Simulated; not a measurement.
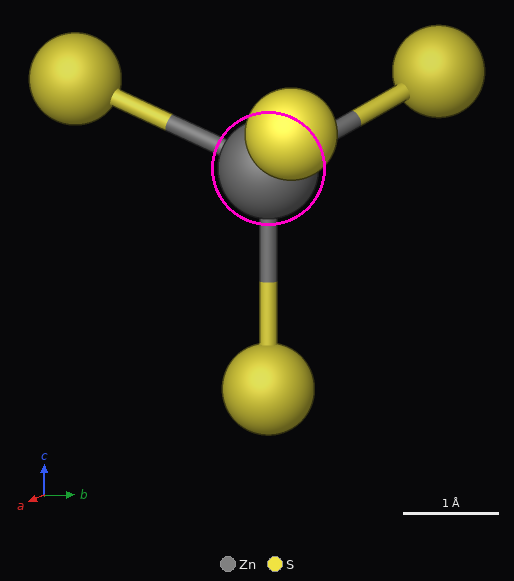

Perfect ZnS. A ball-and-stick model of the atoms within 3.8 Å of one point, seen slightly off an axis.

Theory: DFT PBE, scalar-relativistic, plane waves, PAW. Set-up: plane-wave cutoff 420 eV; k-point mesh 2 × 2 × 2; occupations gaussian; smearing width 0.01 eV; collinear spin. The cell is small and the k-mesh coarse, so the numbers are rough. The axes drawn are those of the host's conventional cell.

A zinc atom is replaced by gallium at the ringed place, in charge state 0. The supercell has 42 sites, and the atoms are relaxed at the host's cell.

**Predict the relaxed surroundings of the defect.**

In the host the Zn atom has 4 S at 2.36 Å; the Ga atom ends with 4 S at 2.46 Å. Of the host's atoms, a sulfur atom moves furthest from its site, by 0.10 Å. Relaxing the atoms from the host's sites lowers the energy by 0.11 eV. At a tolerance of 0.02 Å the relaxed supercell has space group R3.

The relaxed defect, seen from the same direction:

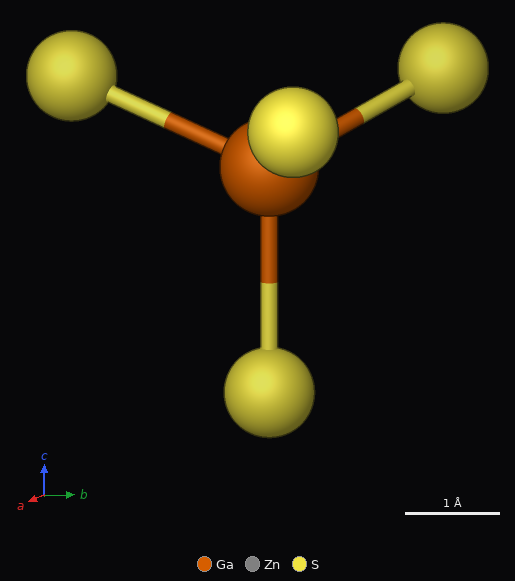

Wall time of the runs with 42 atoms in the input, where recorded: PBE single point, 11 s; PBE relaxation, 5.2 min. They ran on 4 threads of Intel Xeon 6975P-C (Granite Rapids). Each time covers all that its run computed. The machines were shared, and the program was a development build.
